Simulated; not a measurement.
Geometry relaxation, with input and output: TaN

- system: TaN (2 atoms in the cell)
- method: DFT r2SCAN, scalar-relativistic, plane waves, PAW, no spin polarisation

The structure derives from an entry of the Crystallography Open Database. It belongs to a series of runs on one base structure; here: all N atoms moved 0.1 A in one direction; relaxed back.

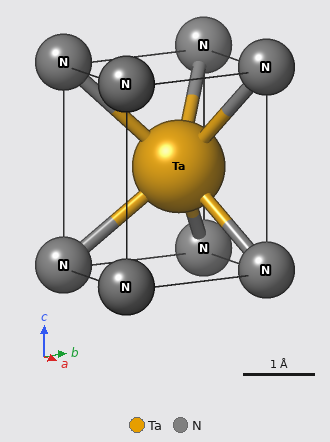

The starting structure (ball-and-stick view of the cell of the calculation, seen slightly off an axis).

**The input**
```yaml
crystal:
  lattice:
    - [2.9361543272, 0.0, 0.0]
    - [-1.4680771636, 2.5427842368, 0.0]
    - [0.0, 0.0, 2.8846185526]
  atoms:
    - { symbol: Ta, position: [0.3394169815, 0.6669685897, 0.4837547756] }
    - { symbol: "N", position: [-0.0060836482, -0.000301923, 0.0162452244] }
basis:
  ecutwfc: 500
kpoints:
  mp_grid: { grid: [12, 12, 12] }
hamiltonian:
  xc: r2scan
scf:
  occupations: { method: gaussian, width: 0.15 }
output:
  forces: true
  stress: true
  eigenvalues: true
  write_density: true
  write_potential: true
  elf: true
  volumetric_format: npy
relax:
  adjacent_minimum: "off"
  f_tol: 0.01
  max_steps: 80
```

Launched with:
```bash
dft run input.yaml --threads 1 --pin off --max-ram 2560MiB --backend cpu --events-out ev --progress --plain --runs-dir out
```

**Output**
```
Warning: output.stress: scf.convergence.dr2_threshold = 1e-7 eV (the SCF's general default) is looser than the 2e-10 eV advised for a printed stress (1e-10 eV for each atom of the cell: 2). What an SCF threshold leaves in a stress goes as its square root, and in the free energy as the threshold itself, and one threshold admits the most on a small cell: of the crystals measured, under no hybrid functional and no lock of the moments, on runs that ended without the residual-converged pass, on stresses that held no estimate of that error, the worst erred by over 100 MPa in a component at 1e-7 eV an atom and by under 5 at 1e-10. Every solve of this run answers to scf.convergence.dr2_threshold, and the tensor of one is reported: a single SCF on the reported geometry and on this run's grids (its basis.xc_grid and basis.ecutrho_ratio typed), with scf.convergence.dr2_threshold at 2e-10 eV or tighter, prints it and tightens no other solve. Else set scf.convergence.dr2_threshold to 2e-10 eV or tighter. The threshold is an SCF's pass mark: one that does not reach it within its budget of iterations ends unconverged, or closes short of it on a stop that the run arms, and scf.convergence.dr2_threshold's page says what that costs each kind of run
Engine: dft, x86_64-unknown-linux-gnu
Pseudopotentials: kind: paw
Pseudopotential: Ta, paw, valence charge 13, recommended cutoff 500 eV (meta_gga), Ta.paw
Pseudopotential: N, paw, valence charge 5, recommended cutoff 500 eV (meta_gga), N.paw
Functional definition: r2SCAN
  parameter k0 = 0.174
  parameter k1 = 0.065
  parameter a1 = 4.9479
  exchange = r2scan_x(k0 = k0, k1 = k1, a1 = a1)
  correlation = r2scan_c
Crystal: 2 atoms, lattice volume = 21.537 Å³
Basis set: ecut = 500 eV, 551 PW (Γ), exchange–correlation on 96×96×96 points (64 copies of the dense FFT grid, shifted against one another)
Bands: 13, of which v1, the nominal top of the filled ones, is band 9 counted from 1 (8 counted from 0)
Symmetry: 1 space group operations
Space group: P1 (ITA 1), of the structure as read, at distance tolerance 2.8e-5 Å
k-points: 868 of 1728 (time reversal used)
Non-local potential: Ta, projectors of the file, l = 0: 3, l = 1: 2, l = 2: 2, l = 3: 1
Non-local potential: N, projectors of the file, l = 0: 2, l = 1: 2, l = 2: 1
PAW form: soft (Blöchl's): semilocal exchange-correlation on the pseudo side does not see the compensation charge
PAW frozen core: Ta, regenerated for the run's functional (the file was generated under x = pbe(κ = 0.804, μ = 0.2195149727645171), c = pbe(β = 0.06672455060314922))
PAW frozen core: N, regenerated for the run's functional (the file was generated under x = pbe(κ = 0.804, μ = 0.2195149727645171), c = pbe(β = 0.06672455060314922))
PAW one-centre angular grid: Ta, 590 points (default); XC on 160 Gauss nodes
PAW one-centre angular grid: N, 302 points (default); XC on 160 Gauss nodes
Initial density: superposition of atomic densities (neutral atoms: chi_scale 0, normalization atom), corrected by the library's trained network
Initial wavefunctions: pseudopotential atomic-orbital guess
Functional: x = r2scan, c = r2scan; τ floored in thin density (d = 2e-4 eV/Å³)
SCF iter   1: F=—  HF=-10331.630057 eV  |F-HF|=—  |Δ(HF+E_count)|=         —  Δρ=1.12e-2  dr2=9.41e-3  dr2_τ=1.23e-1  ethr=1.77e-3  ⟨swp⟩=5.6  Hψ=59494  notcnv=0
preconditioner: auto → none  [metal: Δε(μ)=0.139 eV  Ē_g=11.702 eV  σ=0.150 eV  W_gap=0.41  n_scr=8 (ndim 8)  ℏωp=25.3 eV  f_vac=0.000  D(μ)=0.05/eV (n_scr^D=0)  sad-step TF]
SCF iter   2: F=—  HF=-10331.728901 eV  |F-HF|=—  |Δ(HF+E_count)|=   9.88e-2  Δρ=8.62e-3  dr2=8.68e-3  dr2_τ=6.30e-4  ethr=5.23e-5  ⟨swp⟩=2.0  Hψ=26816  notcnv=0
SCF iter   3: F=—  HF=-10331.732752 eV  |F-HF|=—  |Δ(HF+E_count)|=   3.85e-3  Δρ=4.49e-3  dr2=3.18e-3  dr2_τ=4.73e-4  ethr=4.82e-5  ⟨swp⟩=2.0  Hψ=15578  notcnv=0
SCF iter   4: F=—  HF=-10331.732662 eV  |F-HF|=—  |Δ(HF+E_count)|=   8.99e-5  Δρ=2.52e-3  dr2=1.39e-3  dr2_τ=9.20e-5  ethr=1.77e-5  ⟨swp⟩=2.0  Hψ=14437  notcnv=0
SCF iter   5: F=—  HF=-10331.732466 eV  |F-HF|=—  |Δ(HF+E_count)|=   1.95e-4  Δρ=6.55e-4  dr2=8.98e-5  dr2_τ=6.26e-6  ethr=7.72e-6  ⟨swp⟩=2.5  Hψ=14803  notcnv=0
SCF iter   6: F=-10331.732456 eV  HF=-10331.732456 eV  |F-HF|=1.98e-7  |Δ(HF+E_count)|=   1.00e-5  Δρ=4.39e-5  dr2=4.33e-7  dr2_τ=6.50e-8  ethr=1.39e-8  ⟨swp⟩=10.1  Hψ=95247  notcnv=0
SCF 1 converged in 6 iterations: F = -10331.732456 eV  dr2 = 4.33e-7
  greatest PAW one-centre occupation: 0.998 electrons in one spin orbital (limit 2), on the Ta atom at site 0 (counted from 0), in its partial waves of l = 0
relax step   1: F+E_penalty+E_count = -10331.73245592 eV  Δ(F+E_penalty+E_count) = +0.000e0 eV  max|allowed force component| = 1.383e0 eV/Å  Δτ_max = 0.0000 Å  (6 SCF iters, dr2 threshold 2.50e-6 eV, accepted)
Initial density: handed on by an earlier stage of this run
Initial wavefunctions: those handed on with the density
iter 1 solved again at ethr=5.27e-5 eV; its pass at ethr=3.10e-3 eV (dr2=9.49e-3 eV) is discarded
SCF iter   1: F=—  HF=-10331.766866 eV  |F-HF|=—  |Δ(HF+E_count)|=         —  Δρ=6.38e-3  dr2=9.49e-3  dr2_τ=1.08e-1  ethr=5.27e-5  ⟨swp⟩=1.1  Hψ=54204  notcnv=0
preconditioner: auto → none  [insulator: Δε(μ)=0.165 eV  Ē_g=11.673 eV  σ=0.150 eV  W_gap=0.52  n_scr=8 (ndim 8)  ℏωp=25.3 eV  f_vac=0.000  D(μ)=0.06/eV (n_scr^D=0)  ε∞_Penn≈5.7]
SCF iter   2: F=—  HF=-10331.795961 eV  |F-HF|=—  |Δ(HF+E_count)|=   2.91e-2  Δρ=2.39e-3  dr2=5.51e-4  dr2_τ=1.01e-4  ethr=5.27e-5  ⟨swp⟩=2.0  Hψ=17684  notcnv=0
SCF iter   3: F=—  HF=-10331.796074 eV  |F-HF|=—  |Δ(HF+E_count)|=   1.13e-4  Δρ=9.56e-4  dr2=6.17e-5  dr2_τ=1.65e-5  ethr=3.06e-6  ⟨swp⟩=2.3  Hψ=17682  notcnv=0
SCF iter   4: F=—  HF=-10331.796133 eV  |F-HF|=—  |Δ(HF+E_count)|=   5.83e-5  Δρ=2.75e-4  dr2=9.38e-6  dr2_τ=1.68e-6  ethr=3.43e-7  ⟨swp⟩=13.6  Hψ=106215  notcnv=0
SCF iter   5: F=—  HF=-10331.796135 eV  |F-HF|=—  |Δ(HF+E_count)|=   2.40e-6  Δρ=1.64e-4  dr2=5.45e-6  dr2_τ=8.73e-7  ethr=5.21e-8  ⟨swp⟩=12.3  Hψ=94532  notcnv=0
SCF iter   6: F=-10331.796134 eV  HF=-10331.796134 eV  |F-HF|=6.54e-7  |Δ(HF+E_count)|=   7.55e-7  Δρ=6.88e-5  dr2=9.37e-7  dr2_τ=2.02e-8  ethr=3.03e-8  ⟨swp⟩=10.4  Hψ=83138  notcnv=0
SCF 2 converged in 6 iterations: F = -10331.796134 eV  dr2 = 9.37e-7
relax step   2: F+E_penalty+E_count = -10331.79613361 eV  Δ(F+E_penalty+E_count) = -6.368e-2 eV  max|allowed force component| = 4.830e-1 eV/Å  Δτ_max = 0.0328 Å  (6 SCF iters, dr2 threshold 1.00e-4 eV, accepted)
SCF iter   1: F=—  HF=-10331.796936 eV  |F-HF|=—  |Δ(HF+E_count)|=         —  Δρ=3.41e-3  dr2=2.76e-3  dr2_τ=2.92e-2  ethr=1.41e-4  ⟨swp⟩=2.1  Hψ=33147  notcnv=0
preconditioner: auto → none  [metal: Δε(μ)=0.147 eV  Ē_g=11.673 eV  σ=0.150 eV  W_gap=0.46  n_scr=8 (ndim 8)  ℏωp=25.3 eV  f_vac=0.000  D(μ)=0.06/eV (n_scr^D=0)]
SCF iter   2: F=—  HF=-10331.804722 eV  |F-HF|=—  |Δ(HF+E_count)|=   7.79e-3  Δρ=1.27e-3  dr2=1.55e-4  dr2_τ=3.02e-5  ethr=1.53e-5  ⟨swp⟩=2.2  Hψ=23576  notcnv=0
SCF iter   3: F=—  HF=-10331.804749 eV  |F-HF|=—  |Δ(HF+E_count)|=   2.73e-5  Δρ=5.12e-4  dr2=1.81e-5  dr2_τ=4.50e-6  ethr=8.61e-7  ⟨swp⟩=2.3  Hψ=17366  notcnv=0
SCF iter   4: F=—  HF=-10331.804766 eV  |F-HF|=—  |Δ(HF+E_count)|=   1.66e-5  Δρ=1.64e-4  dr2=3.84e-6  dr2_τ=6.58e-7  ethr=8.10e-8  ⟨swp⟩=12.2  Hψ=95268  notcnv=0
SCF iter   5: F=-10331.804766 eV  HF=-10331.804766 eV  |F-HF|=6.84e-7  |Δ(HF+E_count)|=   2.15e-7  Δρ=8.35e-5  dr2=1.15e-6  dr2_τ=2.02e-7  ethr=2.14e-8  ⟨swp⟩=11.8  Hψ=91895  notcnv=0
SCF 3 converged in 5 iterations: F = -10331.804766 eV  dr2 = 1.15e-6
relax step   3: F+E_penalty+E_count = -10331.80476556 eV  Δ(F+E_penalty+E_count) = -8.632e-3 eV  max|allowed force component| = 8.714e-3 eV/Å  Δτ_max = 0.0170 Å  (5 SCF iters, dr2 threshold 1.46e-5 eV, accepted)
iter 1 solved again at ethr=6.40e-9 eV; its pass at ethr=3.10e-3 eV (dr2=1.15e-6 eV) is discarded
SCF iter   1: F=—  HF=-10331.804766 eV  |F-HF|=—  |Δ(HF+E_count)|=         —  Δρ=8.35e-5  dr2=1.15e-6  dr2_τ=2.02e-7  ethr=6.40e-9  ⟨swp⟩=1.0  Hψ=43409  notcnv=0
preconditioner: auto → none  [metal: Δε(μ)=0.148 eV  Ē_g=11.673 eV  σ=0.150 eV  W_gap=0.46  n_scr=8 (ndim 8)  ℏωp=25.3 eV  f_vac=0.000  D(μ)=0.06/eV (n_scr^D=0)]
SCF iter   2: F=—  HF=-10331.804766 eV  |F-HF|=—  |Δ(HF+E_count)|=   1.91e-9  Δρ=5.20e-5  dr2=5.13e-7  dr2_τ=1.33e-7  ethr=6.40e-9  ⟨swp⟩=2.0  Hψ=15594  notcnv=0
SCF iter   3: F=-10331.804766 eV  HF=-10331.804766 eV  |F-HF|=3.50e-8  |Δ(HF+E_count)|=   9.90e-8  Δρ=2.25e-5  dr2=2.87e-8  dr2_τ=5.44e-9  ethr=5.56e-10  ⟨swp⟩=7.4  Hψ=68643  notcnv=0
SCF 4 converged in 3 iterations: F = -10331.804766 eV  dr2 = 2.87e-8
relax step   4: F+E_penalty+E_count = -10331.80476618 eV  Δ(F+E_penalty+E_count) = -6.179e-7 eV  max|allowed force component| = 9.155e-3 eV/Å  Δτ_max = 0.0000 Å  (3 SCF iters, accepted)
iter 1 solved again at ethr=1.59e-10 eV; its pass at ethr=3.10e-3 eV (dr2=2.87e-8 eV) is discarded
SCF iter   1: F=—  HF=-10331.804766 eV  |F-HF|=—  |Δ(HF+E_count)|=         —  Δρ=2.25e-5  dr2=2.87e-8  dr2_τ=5.44e-9  ethr=1.59e-10  ⟨swp⟩=1.0  Hψ=60988  notcnv=0
SCF iter   2: F=-10331.804766 eV  HF=-10331.804766 eV  |F-HF|=1.04e-8  |Δ(HF+E_count)|=   2.75e-8  Δρ=1.20e-5  dr2=8.25e-9  dr2_τ=1.52e-9  ethr=1.59e-10  ⟨swp⟩=7.9  Hψ=59168  notcnv=0
SCF 5 converged in 2 iterations: F = -10331.804766 eV  dr2 = 8.25e-9
```

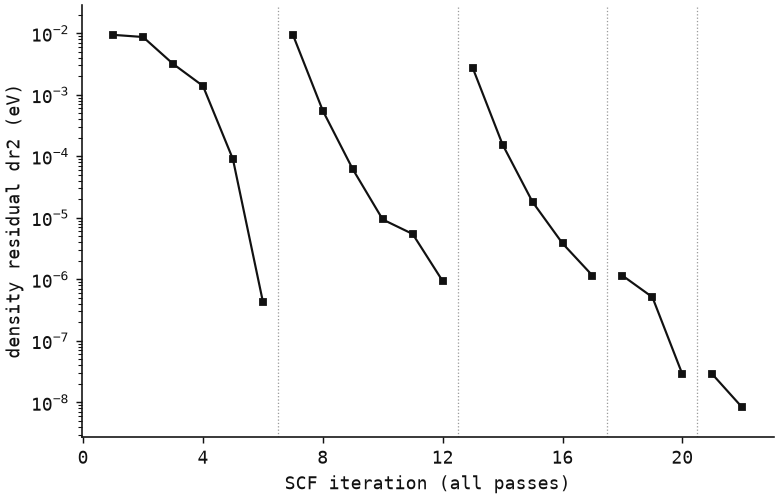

Convergence of the self-consistent field: density residual dr2 against the SCF iteration. Dotted lines part the SCF passes that the log prints in full.

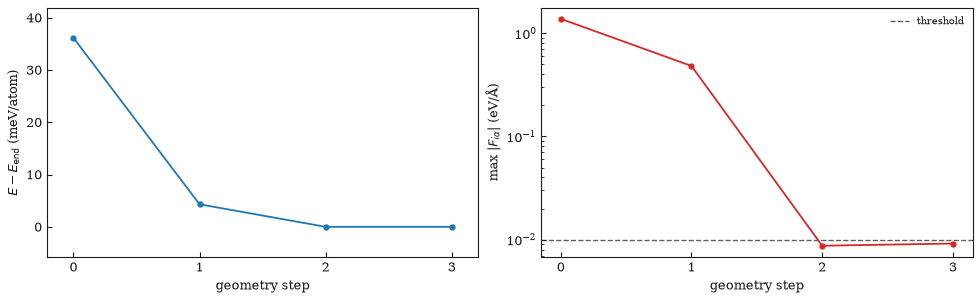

Progress of the relaxation, step by step (the first geometry is step 0 here and step 1 in the log).

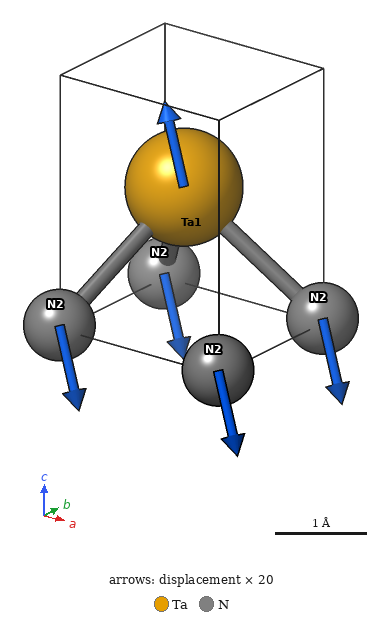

The starting structure with the displacements as blue arrows, magnified 20 times (ball-and-stick view of the cell of the calculation, seen slightly off an axis). The energy falls by 36.2 meV per atom in 3 geometry steps. The largest force component goes from 1.4 to 0.0092 eV/Å. The largest moves, 0.050 Å, are those of Ta1 and N2. By element the largest moves are Ta 0.050 Å, N 0.050 Å. The cell stays as it was. Distances before and after: Ta1–N2 2.310 → 2.227 Å. Among the angles that change: Ta1–N2–Ta1 85.9° → 82.6°, Ta1–N2–Ta1 79.4° → 82.5°, Ta1–N2–Ta1 85.3° → 82.6°. The space group (tolerance 0.01 Å) goes from P1 (No. 1) to P-6m2 (No. 187). (Atoms are counted from 1 in the order of the input.)

```
SCF converged after 2 iterations
Free energy (F): -10331.804766 eV
Harris-Foulkes:  -10331.804766 eV  (|F-HF|=1.04e-8)
Internal energy: -10331.804131 eV  (E = F + TS)
E sigma→0 (E₀):  -10331.804449 eV
Entropy (-TS):   -0.000635 eV (-0.317 meV/atom)
Fermi energy:    20.271571 eV
--- Per-component energies (eV) ---
  E_band       = -68.008797
  E_kinetic    = 501.383089
  E_local      = -603.221677  (includes V_loc(G=0)·N_el)
  E_nonlocal   = 59.440957
  E_hartree    = 203.861677
  E_xc         = -265.847056
  E_vxc        = -308.554420  (∫ρ·V_xc dr)
  E_paw        = -8552.171664  (= ΣΔE_a)
  E_vpaw       = -140.606293  (= ΣTr[D̂ρ^β])
  E_aug_tail   = 0.000082  (compensation charges beyond the density's cutoff)
  E_vtau       = 15.826140  (kinetic-family band-sum trace: ∫τ·v_τ [+ j·A + Jᵃ·Aᵃ] dr)
  E_ewald      = -1674.463693
  E_core_change = -0.785845  (= ΣΔE_core)
  E_smearing   = -0.000635  (= −TS)
  E_closure    = 0.000000  (closes the sum)
  Σ components = -10331.804766   (vs F -10331.804766, Δ=0.00e0)
--- Forces (eV/Å), atoms counted from 1 ---
  atom   1  Ta    -0.00636039     0.00201270     0.00921283
  atom   2  N      0.00640871    -0.00200515    -0.00934502
  max |Σ_I F_I| component: 1.32e-4 eV/Å
--- Stress (GPa, compression-positive) ---
       -0.031679       0.004295      -0.000109
        0.004295      -0.029094       0.000036
       -0.000109       0.000036      -0.008449
  P = ⅓ Tr σ = -0.0231 GPa (-0.231 kbar)
--- Band table (eV; the first three rows and the last of 868) ---
  k-point 0: bands = ["-50.1827", "-15.8526", "-15.5894", "-15.5894", "1.4390", "15.4028", "15.4039", "15.8321", "17.0569", "22.6983", "23.9539", "23.9586", "24.4744"]
  k-point 1: bands = ["-50.1791", "-15.9210", "-15.5840", "-15.5840", "1.5828", "15.2357", "15.4615", "15.4623", "17.5653", "22.9609", "23.0885", "23.0930", "25.0827"]
  k-point 2: bands = ["-50.1694", "-16.1038", "-15.5692", "-15.5692", "1.9872", "14.1219", "15.6243", "15.6244", "18.5446", "22.0159", "22.0202", "23.6376", "25.3833"]
  k-point 867: bands = ["-50.0492", "-16.5215", "-16.4873", "-15.7303", "3.3819", "12.5920", "13.7583", "14.2901", "19.7086", "24.6868", "25.7296", "26.3343", "27.7022"]
--- Relaxed structure (4 steps of the walk, 4 accepted, 0 SCFs on fresh bases) ---
  F+E_penalty+E_count = -10331.80476618 eV   max|allowed force component| = 9.155e-3 eV/Å
  atoms:
    - { symbol: Ta, position: [0.3333998985552744, 0.666637420608478, 0.4998867499595369] }
    - { symbol: N, position: [-6.656525527436367e-5, 2.9246091522081195e-5, 0.00011325004046317898] }
```

**Trajectory as extended XYZ (Å, eV, eV/Å), 4 frames, from step=1 to step=4**
```
2
Lattice="2.9362 0.0000 0.0000 -1.4681 2.5428 0.0000 0.0000 0.0000 2.8846" Properties=species:S:1:pos:R:3:forces:R:3 step=1 energy=-10331.73246
Ta    0.0174    1.6960    1.3954   -0.4818  -0.0295   1.3827
N    -0.0174   -0.0008    0.0469    0.4818   0.0295  -1.3830
2
Lattice="2.9362 0.0000 0.0000 -1.4681 2.5428 0.0000 0.0000 0.0000 2.8846" Properties=species:S:1:pos:R:3:forces:R:3 step=2 energy=-10331.79613
Ta    0.0045    1.6958    1.4256   -0.1212  -0.0182   0.4828
N    -0.0045   -0.0007    0.0167    0.1214   0.0182  -0.4832
2
Lattice="2.9362 0.0000 0.0000 -1.4681 2.5428 0.0000 0.0000 0.0000 2.8846" Properties=species:S:1:pos:R:3:forces:R:3 step=3 energy=-10331.80477
Ta    0.0002    1.6951    1.4420   -0.0061   0.0021   0.0084
N    -0.0002    0.0001    0.0003    0.0063  -0.0020  -0.0091
2
Lattice="2.9362 0.0000 0.0000 -1.4681 2.5428 0.0000 0.0000 0.0000 2.8846" Properties=species:S:1:pos:R:3:forces:R:3 step=4 energy=-10331.80477
Ta    0.0002    1.6951    1.4420   -0.0063   0.0020   0.0090
N    -0.0002    0.0001    0.0003    0.0064  -0.0020  -0.0093
```

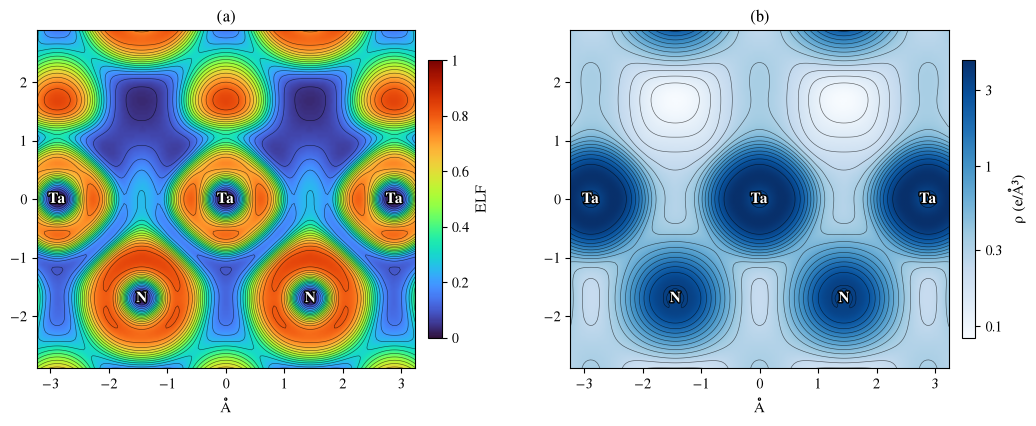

(a) ELF; (b) valence electron density on the (110) plane of the conventional cell. Atoms in the plane: Ta and N. Ta–N (2.23 Å): ρ at the midpoint is about 0.54 e/Å³; the ELF is about 0.20 at the midpoint; no shared pair; the contact is polar. Ta–Ta (2.88 Å): ρ at the midpoint is about 0.28 e/Å³; the ELF is about 0.25 at the midpoint; no localised pair between them. Away from the nuclei the density in this plane falls to 0.08 e/Å³ at its lowest. The strong features right at Ta lie inside the PAW spheres (semicore, d or f shells) and say nothing about bonding. In a PAW calculation such maps are meaningful between the atoms, not at the nuclei.

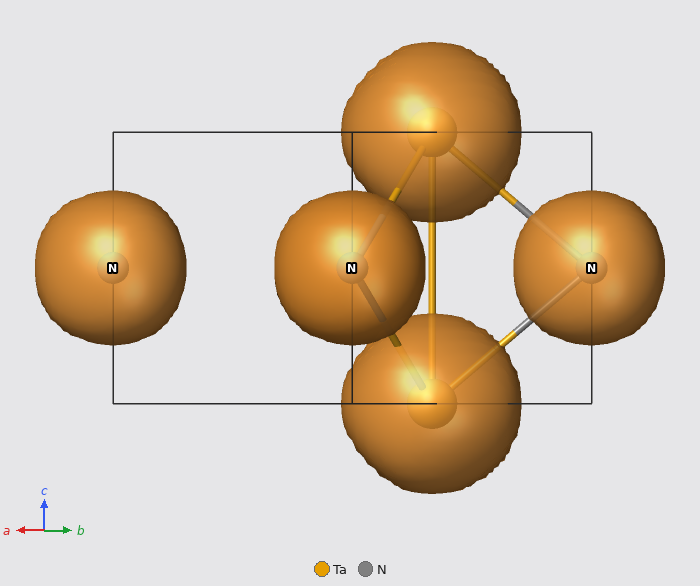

Isosurface of the valence pseudo-density at 0.8 e/Å³ (orange), seen along [110]. Sticks mark near contacts. The outline is the cell set on symmetry axes. At this value the density breaks into separate islands; it holds about 70 % of the electrons treated as valence (semicore included). It is pinched off along the Ta–N (2.23 Å), Ta–Ta (2.88 Å) and Ta–Ta (2.94 Å) contacts. On the grid the lowest density along these lines, outside the cores, is 0.54 e/Å³ (Ta–N, 2.23 Å), 0.28 e/Å³ (Ta–Ta, 2.88 Å) and 0.3 e/Å³ (Ta–Ta, 2.94 Å).

**Results in brief**

| quantity | value |
| --- | --- |
| outcome | converged |
| space group (tolerance 0.01 Å) | P1 (1) → P-6m2 (187) |
| electrons treated | 18 |
| free energy | −10331.8048 eV |
| Fermi energy | 20.272 eV |
| gap on the k-point mesh | none (metallic) |
| pressure | −0.02 GPa |
| final volume | 21.54 Å³ |
| largest force (length of the vector) at the end | 0.012 eV/Å |
| final cell | a = 2.936 Å, b = 2.936 Å, c = 2.885 Å, α = 90.00°, β = 90.00°, γ = 120.00° |
| hardware | 1 thread of Intel Xeon @ 2.50GHz (Skylake/Cascade Lake), 189 GiB of memory available, shared host |
| wall time | 9 min |
| peak memory | 0.86 GiB |

Warnings of the run: the SCF threshold is looser than advised for the printed stress. Spin–orbit coupling is left out, which matters for Ta.
